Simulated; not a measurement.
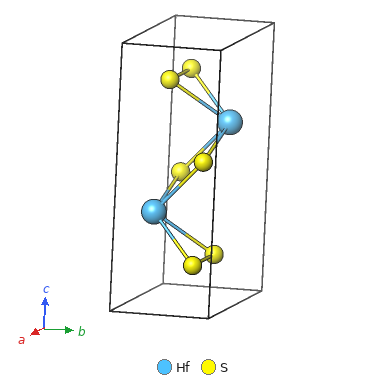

System: HfS₃, space group P2_1/m (No. 11). The picture shows the conventional cell.

The given structure:
```yaml
crystal:
  lattice:
    - [5.13401, 0.00000, 0.00000]
    - [0.00000, 3.59888, 0.00000]
    - [-1.20588, 0.00000, 9.08945]
  atoms:
    - { symbol: Hf, position: [0.71442, 0.25000, 0.34864] }
    - { symbol: Hf, position: [0.28558, 0.75000, 0.65136] }
    - { symbol: S, position: [0.47284, 0.75000, 0.17805] }
    - { symbol: S, position: [0.52716, 0.25000, 0.82195] }
    - { symbol: S, position: [0.76230, 0.75000, 0.55190] }
    - { symbol: S, position: [0.23770, 0.25000, 0.44810] }
    - { symbol: S, position: [0.12427, 0.25000, 0.82182] }
    - { symbol: S, position: [0.87573, 0.75000, 0.17818] }
```

Computed with an electronic-structure code: plane-wave DFT, no spin polarisation; energies at scaled volumes of the given cell, shape and fractions fixed, counted from the fit's minimum, third-order Birch-Murnaghan fit. Level: PBEsol.

```json
{"setting": "k mesh", "value": "5×7×3"}
{"setting": "occupations", "value": "Fermi–Dirac"}
{"setting": "smearing width", "value": "0.05 eV"}
{"setting": "potentials", "value": "built-in PAW"}
{"setting": "wave cutoff", "value": "420 eV"}
{"setting": "density cutoff", "value": "1680 eV"}
```

Predict the energy and pressure against volume. The volume takes the values 19.73, 20.15, 20.57, 20.99, 21.41, 21.83, 22.25 Å³/atom.

A third-order Birch–Murnaghan fit gives V0 = 20.67 Å³/atom, B0 = 101 GPa and B′ = 4.1. The energy is 14.39 meV/atom at volume 19.73 Å³/atom and 33.72 meV/atom at 22.25 Å³/atom; the lowest computed point is at volume 20.57 Å³/atom (0.14 meV/atom), and no other minimum shows. The pressure falls from 5.13 GPa at volume 19.73 Å³/atom to −6.40 GPa at 22.25 Å³/atom, and changes sign near 20.67 Å³/atom.

```json
{"volume (Å³/atom)": "19.73", "energy (meV/atom)": "14.39", "pressure (GPa)": "5.13"}
{"volume (Å³/atom)": "20.15", "energy (meV/atom)": "4.21", "pressure (GPa)": "2.68"}
{"volume (Å³/atom)": "20.57", "energy (meV/atom)": "0.14", "pressure (GPa)": "0.47"}
{"volume (Å³/atom)": "20.99", "energy (meV/atom)": "1.57", "pressure (GPa)": "-1.53"}
{"volume (Å³/atom)": "21.41", "energy (meV/atom)": "7.96", "pressure (GPa)": "-3.32"}
{"volume (Å³/atom)": "21.83", "energy (meV/atom)": "18.83", "pressure (GPa)": "-4.94"}
{"volume (Å³/atom)": "22.25", "energy (meV/atom)": "33.72", "pressure (GPa)": "-6.40"}
```

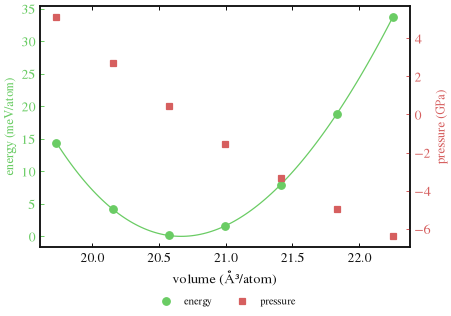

Keep in mind: the atomic fractions, and in a volume scan the shape, are frozen while scaling, which makes layered, chain and framework solids too stiff.

Time and hardware: the PBEsol equation of state behind this (8 atoms in its input) needed 21 s on 4 threads of Intel Xeon 6975P-C (Granite Rapids). The host was shared, and the program was a development build.
